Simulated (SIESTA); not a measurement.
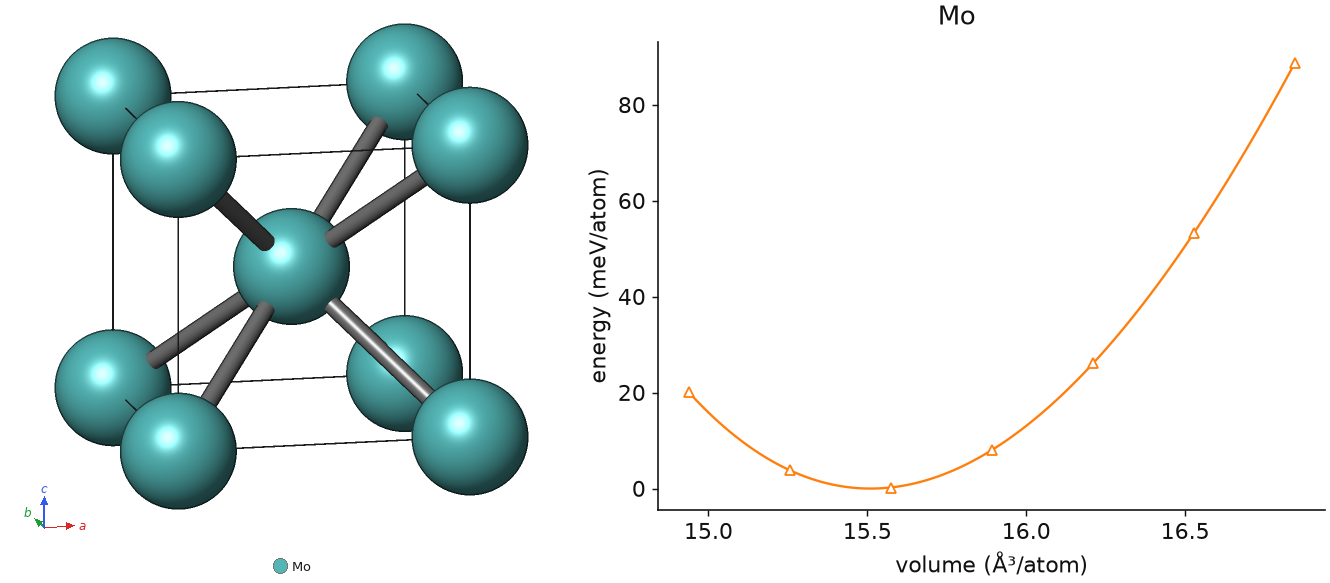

The figure shows the energy against volume for Mo, space group Im-3m (No. 229). The conventional cell is drawn beside the plot.

Cell as given: a = 2.743 Å, b = 2.743 Å, c = 2.743 Å, α = 109.47°, β = 109.47°, γ = 109.47°; 1 atom.

Method: DFT in numerical atomic orbitals with pseudopotentials, no spin polarisation; energies at scaled volumes of the given cell, shape and fractions fixed, counted from the fit's minimum, third-order Birch-Murnaghan fit (SIESTA 5.4.2). Level: PBEsol.

k mesh 12×12×12; occupations Fermi–Dirac; smearing width 0.05 eV; potentials PseudoDojo 0.4 standard, converted to PSML, two zetas on semicore shells; program settings basis DZP, mesh cutoff 800 Ry.

This calculation gives: equilibrium volume 15.51 Å³/atom and bulk modulus 286 GPa.

Now the level changes from PBEsol to LDA. How do these quantities change?

The equilibrium volume falls from 15.51 to 15.26 Å³/atom (−1.6 %) and the bulk modulus rises from 286 to 298 GPa (+4.2 %).

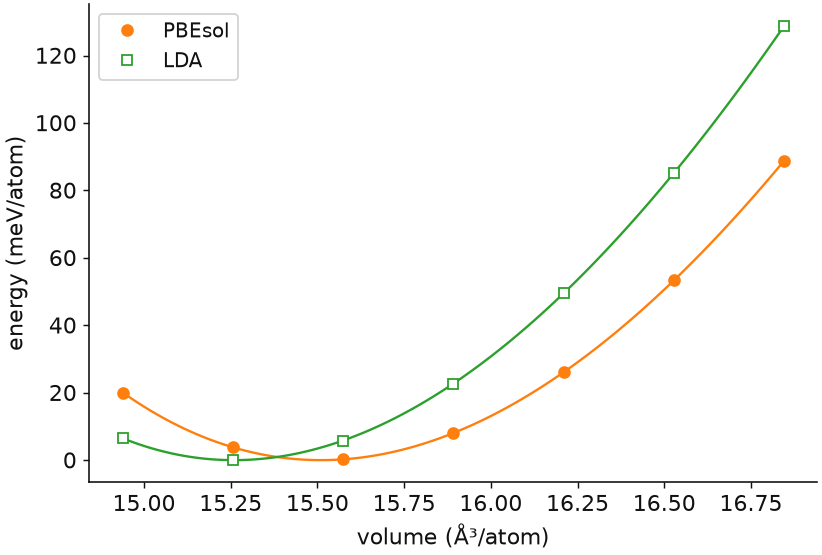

The two results together.

For both, limits of the calculation: mulliken charges mean little with such far-reaching orbitals.

V0 and the bulk modulus come from third-order Birch–Murnaghan fits.

Wall-clock times: PBEsol single point (7 runs), 48 to 57 s each; LDA single point (7 runs), 1.8 to 2.1 min each; PBEsol equation of state, 6.2 min; LDA equation of state, 14 min. They ran on one thread of Arm Neoverse V1 or Intel Xeon at 2.5 GHz (Skylake/Cascade Lake). The times give a sense of scale, and aren't a controlled comparison. The hosts were shared with other jobs.
